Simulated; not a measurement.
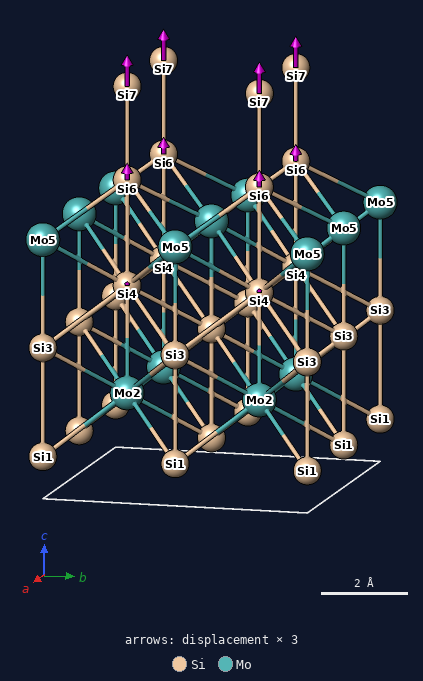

A constrained relaxation of a slab of composition Si5Mo2 (cut from the I4/mmm phase). The starting structure is drawn; purple arrows show the displacements, 3 times their true length.

A ball-and-stick model of the 2 × 2 repeat of the cell, outlined in the plane, without the vacuum, seen slightly off an axis.

Case: Si put at a top Si site. The slab is the (0 0 1) face of Si2Mo with Si on it. 3 atoms are held fixed.

All numbers below come from DFT PBEsol, scalar-relativistic, plane waves, PAW.

Input file:
```yaml
crystal:
  lattice:
    - [3.19007017, 0.0, 0.0]
    - [0.0, 3.19007017, 0.0]
    - [0.0, 0.0, 25.4908154018]
  atoms:
    - { symbol: Si, position: [0.0, 0.0, 0.3334534367] }
    - { symbol: Mo, position: [0.5, 0.5, 0.38406232] }
    - { symbol: Si, position: [0.0, 0.0, 0.4346712031] }
    - { symbol: Si, position: [0.5, 0.5, 0.4840219182] }
    - { symbol: Mo, position: [0.0, 0.0, 0.5352171648] }
    - { symbol: Si, position: [0.5, 0.5, 0.5820857042] }
    - { symbol: Si, position: [0.5, 0.5, 0.6691758959] }
basis:
  ecutwfc: 420
kpoints:
  mp_grid: { grid: [9, 9, 1] }
hamiltonian:
  xc: pbesol
scf:
  occupations: { method: gaussian, width: 0.1 }
output:
  forces: true
  eigenvalues: true
  write_density: true
  write_potential: true
  elf: true
  volumetric_format: npy
relax:
  adjacent_minimum: "off"
  f_tol: 0.03
  max_steps: 70
  constraints: [{ sites: [0, 1, 2] }]
efield:
  axis: 3
  dipole_correction: true
  ramp_width: 0.04
```

Launched with:
```bash
dft run input.yaml --threads 1 --pin off --max-ram 2560MiB --backend cpu --events-out ev --progress --plain --runs-dir out
```

Atoms of which element are displaced furthest, and by how much?

Answer. Silicon: up to 0.25 Å, against 0.01 Å for molybdenum.

Describe the change and its energy.

Answer. Si7 moves most: 0.25 Å along the normal (+c). By element the largest moves are Si 0.25 Å, Mo 0.01 Å. The lattice vectors keep their values. Some distances before and after: Si6–Si7 2.220 → 2.336 Å, Si4–Si6 2.500 → 2.605 Å, Mo5–Si6 2.553 → 2.626 Å, Mo2–Si4 2.548 → 2.582 Å. Bond angles that change, for instance: Mo5–Si6–Mo5 124.2° → 118.4°, Si4–Si6–Mo5 62.1° → 59.2°, Mo5–Si6–Si7 117.9° → 120.8°. The energy falls by 0.140 eV per cell of the calculation in 3 geometry steps. Largest force component left free by the constraints: 1.2 eV/Å at the start, 0.0071 eV/Å at the end. Cost: 30 s on 1 thread of Intel(R) Xeon(R) Platinum 8559C (Emerald Rapids), on a shared host, peak memory 0.52 GiB.

Limits of the set-up: the periodic images lie only 3.2 Å apart, so the values are limited by the cell's size.
